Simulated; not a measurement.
## Electronic structure of Ge in real space

```
CELL_PARAMETERS angstrom
-3.83875 0.00000 0.00000
0.00000 6.64892 0.00000
1.91938 -3.32446 -6.21337
ATOMIC_POSITIONS crystal
Ge 0.46459 0.46459 0.92919
Ge 0.96459 0.96459 0.92919
Ge 0.71459 0.71459 0.42919
Ge 0.21459 0.21459 0.42919
Ge 0.58926 0.92259 0.17851
Ge 0.08926 0.42259 0.17851
Ge 0.33926 0.00592 0.67851
Ge 0.83926 0.50592 0.67851
```

Space group P6₃/mmc (the run itself found P63mc); a cell that goes back to a database of computed crystals (as listed there, or changed since), not necessarily the ambient phase.

These are results of an electronic-structure code, DFT r2SCAN, scalar-relativistic, plane waves, PAW, not measurements.

The density is the valence pseudo-density of a PAW calculation; it isn't the true density close to the nuclei.

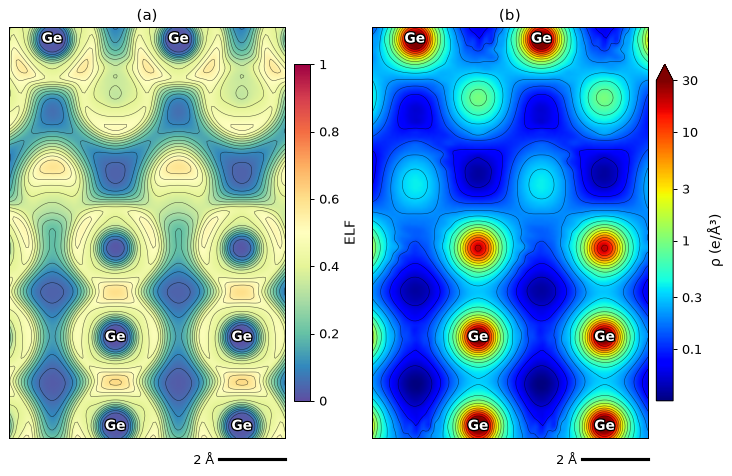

Figure 1. (a) ELF; (b) valence charge density (pseudo) on the (011) plane of the calculation cell.

> What does the map show?

The plane passes through Ge nuclei.
Atoms just off the plane (Ge, 0.3 Å away) can leave unmarked features too.
Ge–Ge (2.70 Å): ρ at the midpoint is about 0.32 e/Å³; the ELF peaks at about 0.60 between the atoms.
Between the atoms the lowest density in this plane is 0.03 e/Å³.

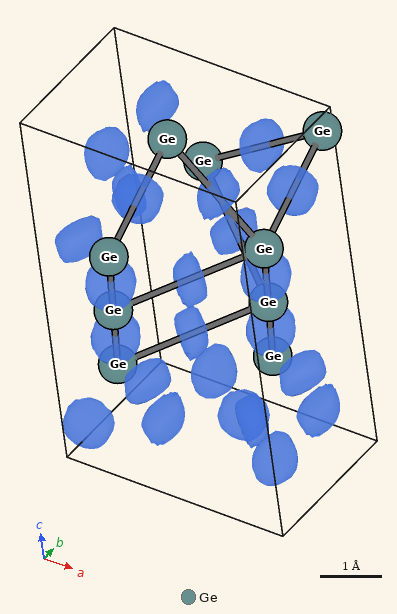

Figure 2. Isosurface of the ELF at 0.55 (blue), seen slightly off an axis. Core shells and regions of very low density are left out. Sticks mark near contacts.

> Where are the electrons localised?

The surface consists of 24 regions between bonded Ge–Ge atoms, counted in one cell of 8 atoms. Any copies at cell faces, edges or corners count once.

> Metal or insulator at this level of theory?

It is gapless in this calculation (a metal or semimetal).

The r2SCAN single point behind this (8 atoms in its input) took 49 s (wall time) on 2 threads of AMD EPYC 9R45 (Zen 5), with a peak memory of 1.9 GiB. Command: `dft run input.yaml --threads 2 --pin off --max-ram 5120MiB --backend cpu --events-out ev --progress --plain --runs-dir out`. The host was shared, and the program was a development build.
